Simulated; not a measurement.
Consider GaSb (slab).

Input file:

```
crystal:
  lattice:
    - [8.7876985899, 0.0, 0.0]
    - [-4.3938492949, 7.6103702196, 0.0]
    - [0.0, 0.0, 20.484453658]
  atoms:
    - { symbol: Sb, position: [0.5, 0.0, 0.3905400717] }
    - { symbol: Sb, position: [0.5, 0.5, 0.3905400717] }
    - { symbol: Sb, position: [0.0, 0.0, 0.3905400717] }
    - { symbol: Sb, position: [0.0, 0.5, 0.3905400717] }
    - { symbol: Ga, position: [0.1666666667, 0.8333333333, 0.434324043] }
    - { symbol: Ga, position: [0.1666666667, 0.3333333333, 0.434324043] }
    - { symbol: Ga, position: [0.6666666667, 0.8333333333, 0.434324043] }
    - { symbol: Ga, position: [0.6666666667, 0.3333333333, 0.434324043] }
    - { symbol: Sb, position: [0.6666666667, 0.8333333333, 0.565675957] }
    - { symbol: Sb, position: [0.6666666667, 0.3333333333, 0.565675957] }
    - { symbol: Sb, position: [0.1666666667, 0.8333333333, 0.565675957] }
    - { symbol: Sb, position: [0.1666666667, 0.3333333333, 0.565675957] }
    - { symbol: Ga, position: [0.3333333333, 0.6666666667, 0.6094599283] }
    - { symbol: Ga, position: [0.3333333333, 0.1666666667, 0.6094599283] }
    - { symbol: Ga, position: [0.8333333333, 0.6666666667, 0.6094599283] }
    - { symbol: Ga, position: [0.8333333333, 0.1666666667, 0.6094599283] }
basis:
  ecutwfc: 420
kpoints:
  mp_grid: { grid: [3, 3, 1] }
hamiltonian:
  xc: pbe
scf:
  occupations: { method: gaussian, width: 0.1 }
output:
  forces: true
  eigenvalues: true
  write_density: true
  write_potential: true
  elf: true
  volumetric_format: npy
relax:
  adjacent_minimum: "off"
  f_tol: 0.03
  max_steps: 70
  constraints: [{ sites: [0, 1, 2, 3, 4, 5, 6, 7] }]
efield:
  axis: 3
  dipole_correction: true
  ramp_width: 0.04
```

Run with:

```sh
dft run input.yaml --threads 4 --pin off --max-ram 10240MiB --backend cpu --events-out ev --progress --plain --runs-dir out
```

The fields are those of the relaxed geometry.

Theory: DFT PBE, scalar-relativistic, plane waves, PAW.

**What will maps of the valence pseudo-density and electron localisation function show?**

Ga–Sb (2.87 Å): ρ at the midpoint is about 0.26 e/Å³; the ELF reaches about 0.60 near the midpoint.

**Does the calculation make it a metal, or give it a gap?**

It has no gap at the Fermi level in this calculation.

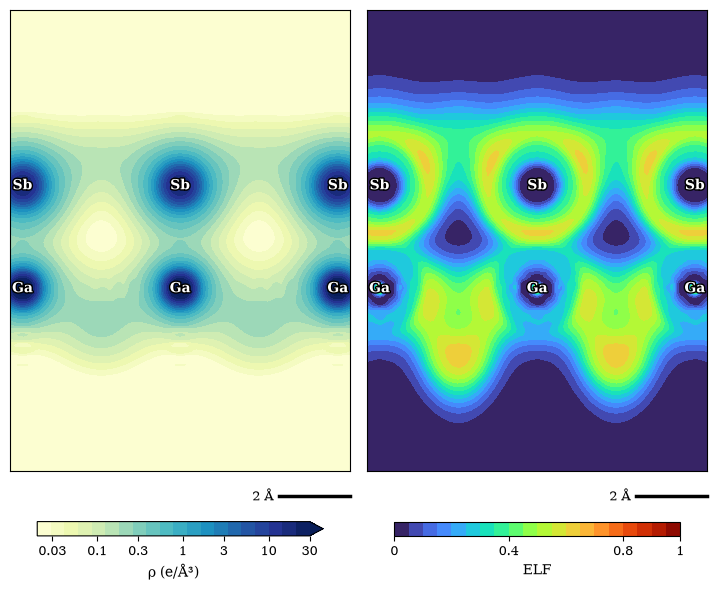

Computed valence pseudo-density and electron localisation function on the (100) plane of the calculation cell, a cut from vacuum to vacuum, in this order. 

In a PAW calculation such maps are meaningful between the atoms, not at the nuclei.

A run of the PBE relaxation behind this (16 atoms in its input) needed 88 s of wall time on 4 threads of Arm Neoverse V1, with a peak memory of 2.5 GiB. The host was shared with other jobs. The program was a development build.
